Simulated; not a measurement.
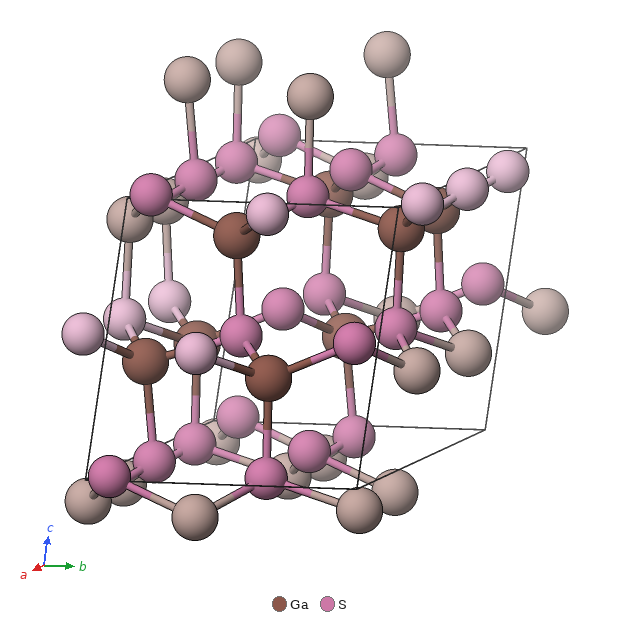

Ball-and-stick representation of a periodic structure, projected slightly off an axis. One conventional unit cell is framed, with atoms on its boundary repeated. Bonded atoms from the next cells complete the picture, in fainter colours.

The cell is given by a = 11.123 Å, b = 6.401 Å, c = 7.023 Å, α = 90.00°, β = 120.97°, γ = 90.00°.

Sticks mark Ga–S up to 2.91 Å (cut-off distances).

The composition is Ga$_{2}$S$_{3}$.

> Identify the Bravais lattice.

Base-centred monoclinic.

> Identify the space group.

Cc (No. 9), with Ga on 4a, Ga on 4a, S on 4a, S on 4a and S on 4a.

> How many neighbours does Ga have, and of what kind?

Four S in a distorted tetrahedral arrangement at about 2.2 to 2.3 Å.

> How far does the bonding extend?

The bonds build a three-dimensional framework.

Source of the structure: a structure listed in the Materials Project. The final geometry of a relaxation with DFT, r2SCAN+rVV10, plane waves, PAW is shown.

The r2SCAN+rVV10 relaxation behind this (10 atoms in its input) took 73 s of wall time on 4 threads of Arm Neoverse V2, with a peak memory of 1.4 GiB. The host was shared with other jobs. The program was a development build.
